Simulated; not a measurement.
Consider TlSbTe$_{2}$.

The calculation's input:

```
crystal:
  lattice:
    - [2.2416146519, 1.2941968227, 7.8698879063]
    - [-2.2416146519, 1.2941968227, 7.8698879063]
    - [0.0, -2.5883936454, 7.8698879063]
  atoms:
    - { symbol: Tl, position: [0.0, 0.0, 0.0] }
    - { symbol: Sb, position: [0.5, 0.5, 0.5] }
    - { symbol: Te, position: [0.243, 0.243, 0.243] }
    - { symbol: Te, position: [0.757, 0.757, 0.757] }
kpoints:
  mp_grid: { grid: [9, 9, 9] }
scf:
  occupations: { method: fermi_dirac, width: 0.05 }
hamiltonian:
  xc: pbesol
  pseudopotentials: { kind: paw }
output:
  forces: true
  stress: true
  eigenvalues: true
  efg: { contact_densities: true }
  write_density: true
  write_potential: true
  elf: true
  volumetric_format: npy
```

Run with:

```sh
dft run input.yaml --threads 1 --pin off --max-ram 4096MiB --backend cpu --events-out ev --progress --plain --runs-dir out
```

Below, planes, directions and counts refer to the conventional cell (a = 4.48 Å, b = 4.48 Å, c = 23.61 Å, α = 90.00°, β = 90.00°, γ = 120.00°).

Space group R-3m; not relaxed (largest force 0.4 eV/Å); computed pressure about −3 GPa in this cell.

All numbers below come from an electronic-structure code, DFT, PBEsol, PAW with the program's default frozen-core files, scalar-relativistic.

Q: What can the converged valence pseudo-density and electron localisation function tell about the bonding?

A: Sb–Te (3.15 Å): ρ is about 0.24 e/Å³ halfway; the ELF peaks at about 0.65 in the valence shell of Te, 1.3 Å from its nucleus, and is about 0.55 at the midpoint.
Tl–Te (3.35 Å): ρ is about 0.15 e/Å³ halfway; the ELF peaks at about 0.65 in the valence shell of Te, 1.3 Å from its nucleus, and drops to about 0.20 between the two atoms.

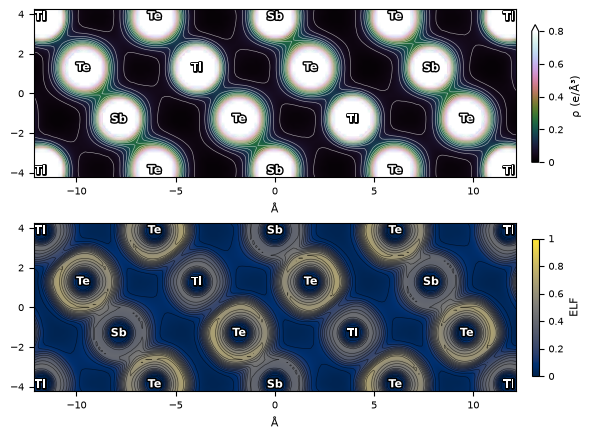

Computed valence pseudo-density and electron localisation function on the (110) plane of the conventional cell, in this order. 

The run behind this (4 atoms in its input) needed 24 s of wall time on one thread of AMD EPYC 7R43 (Zen 3), with a peak memory of 0.72 GiB. The host was shared with other jobs. The program was a development build.
